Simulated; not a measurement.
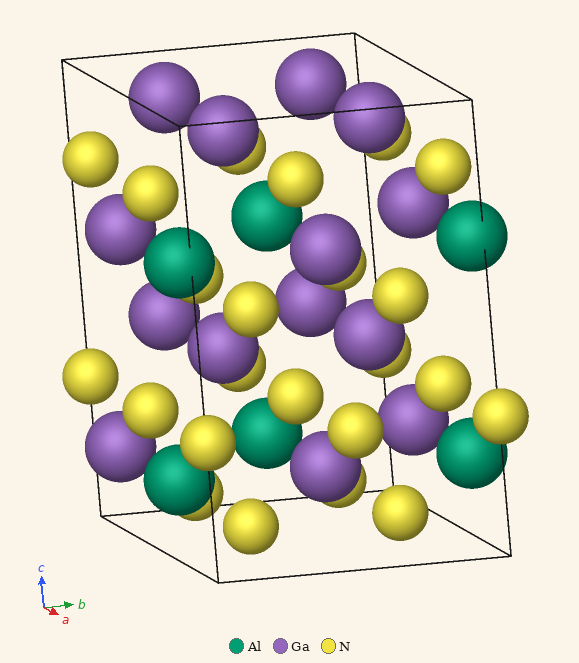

Spheres-only representation of a periodic structure, projected slightly off an axis. Lines trace the edges of the conventional unit cell.

AlGa3N4, space group Cm (No. 8), a = 6.31 Å, b = 6.31 Å, c = 9.18 Å, α = 90.00°, β = 103.26°, γ = 90.00°.

Calculation details: DFT r2SCAN, scalar-relativistic, plane waves, PAW; plane-wave cutoff 500 eV, k-points about 0.29 Å⁻¹ apart, Gaussian smearing of 0.05 eV, no spin polarisation.

**Metal or not?**

A semiconductor at this level, with a gap of 2.51 eV on the k-mesh (the true edges may lie between mesh points, so the gap can be somewhat smaller).

**State the hydrostatic pressure.**

The computed pressure is 45.2 GPa (compressed: it would expand). The stress isn't hydrostatic: its largest component is 112.7 GPa in size.

Origin of the cell: a structure listed in the Materials Project. The cell was then strained or its atoms displaced on purpose. An electronic-structure calculation with the program was run on it.

At this level of theory the run's own cell isn't at rest (compressed, at 45 GPa and forces up to 57.1 eV/Å), so its distances can differ from those at equilibrium, the more so the softer the solid.

Timing: the r2SCAN single point behind this (16 atoms in its input) needed 41 s of wall time on 2 threads of Intel Xeon Platinum 8259CL (Skylake/Cascade Lake), with a peak memory of 0.96 GiB. The command was `dft run input.yaml --threads 2 --pin off --max-ram 5120MiB --backend cpu --events-out ev --progress --plain --runs-dir out`. The host was shared, so the time is rough. The program was a development build.
